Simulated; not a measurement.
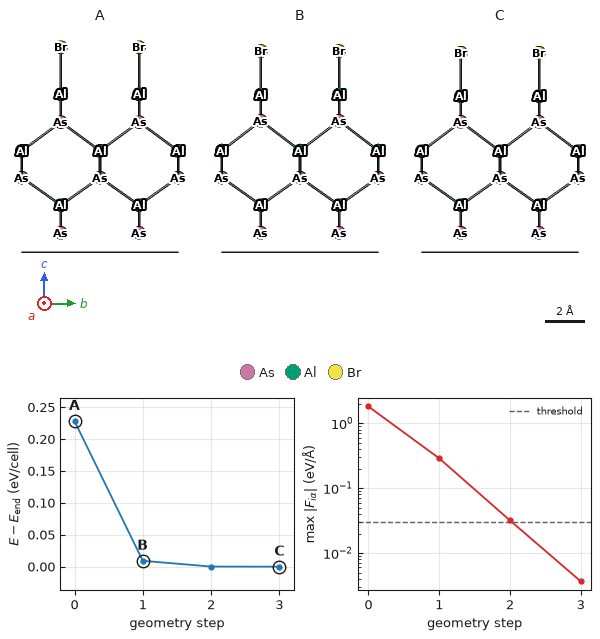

Frames of a constrained relaxation of a slab of composition Al3As3Br (cut from the F-43m phase), marked on the history of the run. The picture is a ball-and-stick view of the 2 × 2 repeat of the cell, outlined in the plane, without the vacuum, seen along the a axis.

Case: Br put at a top Al site. The slab is the (1 0 0) face of AlAs with Br on it. 3 atoms are held fixed.

The calculation used an electronic-structure code, DFT PBEsol, scalar-relativistic, plane waves, PAW.

Input file:
```yaml
crystal:
  lattice:
    - [4.0125456562, 0.0, 0.0]
    - [0.0, 4.0125456562, 0.0]
    - [0.0, 0.0, 26.0932456083]
  atoms:
    - { symbol: As, position: [0.0, 0.5, 0.3257547999] }
    - { symbol: Al, position: [0.5, 0.5, 0.3801232422] }
    - { symbol: As, position: [0.5, 0.0, 0.4344916847] }
    - { symbol: Al, position: [0.0, 0.0, 0.4871067024] }
    - { symbol: As, position: [0.0, 0.5, 0.5437549896] }
    - { symbol: Al, position: [0.5, 0.5, 0.5983507225] }
    - { symbol: Br, position: [0.5, 0.5, 0.6910950302], spin: 1.0 }
basis:
  ecutwfc: 420
kpoints:
  mp_grid: { grid: [7, 7, 1] }
hamiltonian:
  xc: pbesol
scf:
  occupations: { method: gaussian, width: 0.05 }
output:
  forces: true
  eigenvalues: true
  populations: true
  write_density: true
  write_potential: true
  elf: true
  volumetric_format: npy
magnetization:
  spin_polarized: true
relax:
  adjacent_minimum: "off"
  f_tol: 0.03
  max_steps: 70
  constraints: [{ sites: [0, 1, 2] }]
efield:
  axis: 3
  dipole_correction: true
  ramp_width: 0.04
```

Launched with:
```bash
dft run input.yaml --threads 2 --pin off --max-ram 5120MiB --backend cpu --events-out ev --progress --plain --runs-dir out
```

### Describe the path.

The atom that moves furthest is Br7 (0.28 Å along the normal (−c)). By element the largest moves are Br 0.28 Å, Al 0.10 Å, As 0.01 Å. The lattice vectors keep their values. Near-neighbour distances that change, for instance: Al6–Br7 2.420 → 2.239 Å, As5–Al6 2.461 → 2.399 Å, Al4–As5 2.492 → 2.512 Å, As3–Al4 2.431 → 2.420 Å. Bond angles that change, for instance: Al6–As5–Al6 109.2° → 113.5°, As5–Al6–As5 109.2° → 113.5°, As5–Al6–Br7 125.4° → 123.3°. After 3 geometry steps the energy has fallen by 0.228 eV per cell of the calculation. The largest force component left free by the constraints goes from 1.8 to 0.0037 eV/Å. Cost: 3.8 min on 2 threads of Arm Neoverse V2, on a shared host, peak memory 0.84 GiB. From step 0 to 1: Br7 moves most (0.19 Å), energy −0.219 eV per cell of the calculation. From step 1 to 3: Al6 moves most (0.09 Å), energy −9.2 meV per cell of the calculation.

Limits of the set-up: the periodic images lie only 4.0 Å apart, so the values are limited by the cell's size.
